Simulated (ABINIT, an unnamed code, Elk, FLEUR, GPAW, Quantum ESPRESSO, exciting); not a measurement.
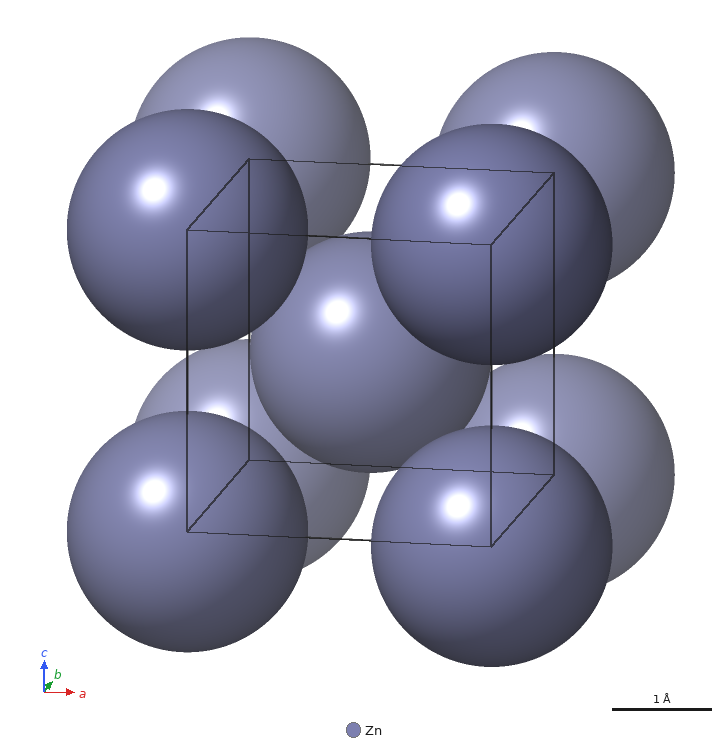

Zn, body-centred cubic (W type), space group Im-3m (No. 229), a = 3.138 Å, b = 3.138 Å, c = 3.138 Å, α = 90.00°, β = 90.00°, γ = 90.00° (15.45 Å³/atom). Space-filling representation of a periodic structure, projected slightly off an axis. Lines trace the edges of the conventional unit cell. The cell is a structure listed in the Materials Project. This isn't the form of Zn at room conditions, which is hcp.

The cell was scaled uniformly, at fixed shape and fractional positions, in eight programs or potential sets. Alike in all runs: functional PBE; k mesh 12 × 12 × 12 on the run's cell of 1 atom; occupations fermi-dirac, width 0.05 eV; no spin polarisation; no spin-orbit coupling.

Energies from GPAW (PAW data 1.2.1):

| volume (Å³/atom) | E − E(lowest point) (meV/atom) |
| --- | --- |
| 14.524 | 7.80 |
| 14.833 | 2.44 |
| 15.142 | 0.00 |
| 15.451 | 0.13 |
| 15.760 | 2.55 |
| 16.069 | 7.00 |
| 16.378 | 13.23 |

> Fit a third-order Birch-Murnaghan equation of state to these points.

V0 = 15.28 Å³/atom (a0 = 3.126 Å), B0 = 62.6 GPa and B0′ = 5.0. V0 lies 1.1 % below the volume of the cell as given.

The same fit in all programs:

| program | V0 (Å³/atom) | a0 (Å) | B0 (GPa) | B0′ |
| --- | --- | --- | --- | --- |
| GPAW (PAW data 1.2.1) | 15.28 | 3.126 | 62.6 | 5.0 |
| Elk (all-electron) | 15.36 | 3.132 | 61.6 | 5.0 |
| unnamed code (unnamed-code PAW soft_1) | 15.37 | 3.133 | 61.3 | 5.0 |
| exciting (all-electron) | 15.38 | 3.133 | 59.7 | 4.3 |
| Quantum ESPRESSO (SSSP 1.3 efficiency) | 15.38 | 3.134 | 61.7 | 5.0 |
| ABINIT (JTH PAW PBE v2.0) | 15.37 | 3.132 | 60.1 | 3.6 |
| FLEUR (all-electron) | ? | ? | ? | ? |
| unnamed-code LAPW (all-electron) | 15.37 | 3.132 | 61.5 | 4.9 |

> What does FLEUR (all-electron) give?

V0 = 15.36 Å³/atom, a0 = 3.132 Å, B0 = 61.2 GPa and B0′ = 4.8. The other rows span 15.28 to 15.38 Å³/atom and 59.7 to 62.6 GPa.

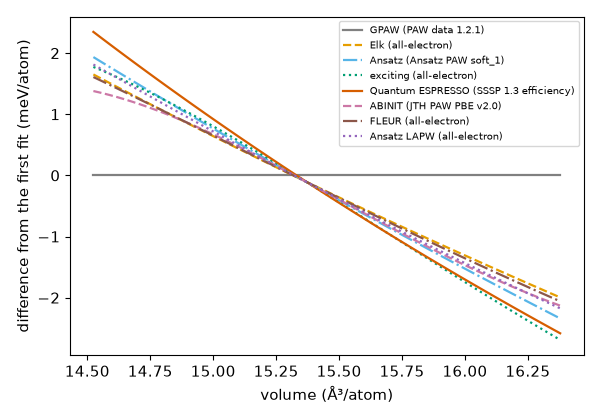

Each fitted curve, counted from its own minimum, less that of GPAW (PAW data 1.2.1). With one functional throughout, the spread comes from potentials, basis sets and numerical settings; B0′ is uncertain by a few tenths over so narrow a range. That of ABINIT (JTH PAW PBE v2.0) lies further off, for reasons not traced.

Wall time of the runs, where recorded: PBE equation of state in the unnamed code (2 runs), 7 to 30 s each on one thread. Each time covers all that its run computed. The hosts were shared with other jobs. The unnamed code was a development build. The version of Quantum ESPRESSO was 7.5.
